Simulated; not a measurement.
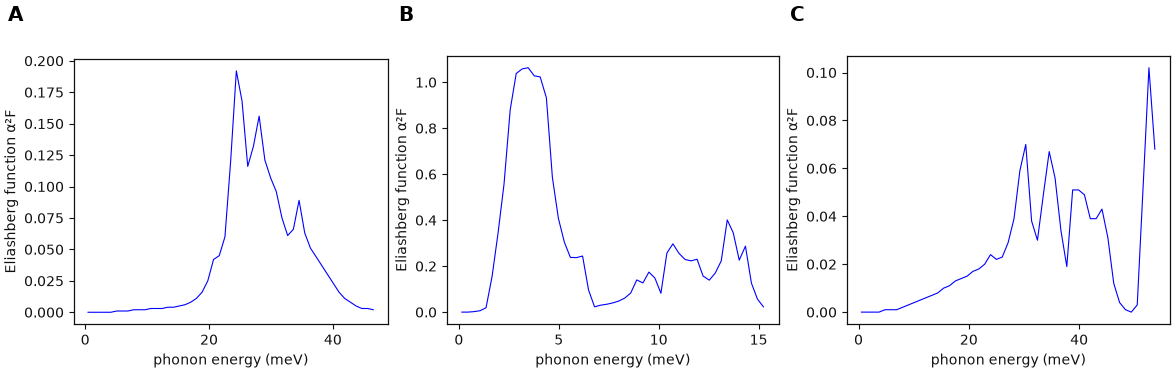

Each panel shows the Eliashberg function α²F against phonon energy for one of these solids: CdTe, Fm-3m (No. 225), 27.0 Å³/atom; Si₂Mo, I4/mmm (No. 139), 13.3 Å³/atom; TiRu, Pm-3m (No. 221), 14.1 Å³/atom.

Computed with an electronic-structure code: plane-wave density functional theory, PAW datasets, Methfessel-Paxton smearing 0.2 eV: Eliashberg function alpha2F from a displaced supercell, averaged over each step of the axis. Level: PBEsol, no spin polarisation.

Which panel belongs to which solid?

A is TiRu (Eliashberg function α²F from 0.000 to 0.192); B is CdTe (Eliashberg function α²F from 0.000 to 1.063); C is Si₂Mo (Eliashberg function α²F from 0.000 to 0.102).

For CdTe, limits of the calculation: no spin-orbit coupling, which matters for these elements; not converged in the fine mesh; small supercell, couplings not converged in it.

For Si₂Mo, limits of the calculation: not converged in the fine mesh; small supercell, couplings not converged in it.

For TiRu, limits of the calculation: not converged in the fine mesh; small supercell, couplings not converged in it.

Run times: 3 timed runs behind this (PBEsol phonon) took 43 s to 4.6 min of wall time each, on 8 threads of various Arm Neoverse and Intel Xeon processors. Launch command: `dft run input.yaml --threads 8 --pin off --max-ram 15360MiB --backend cpu --events-out ev --progress --plain --runs-dir out`. The hosts were shared with other jobs. The program was a development build.
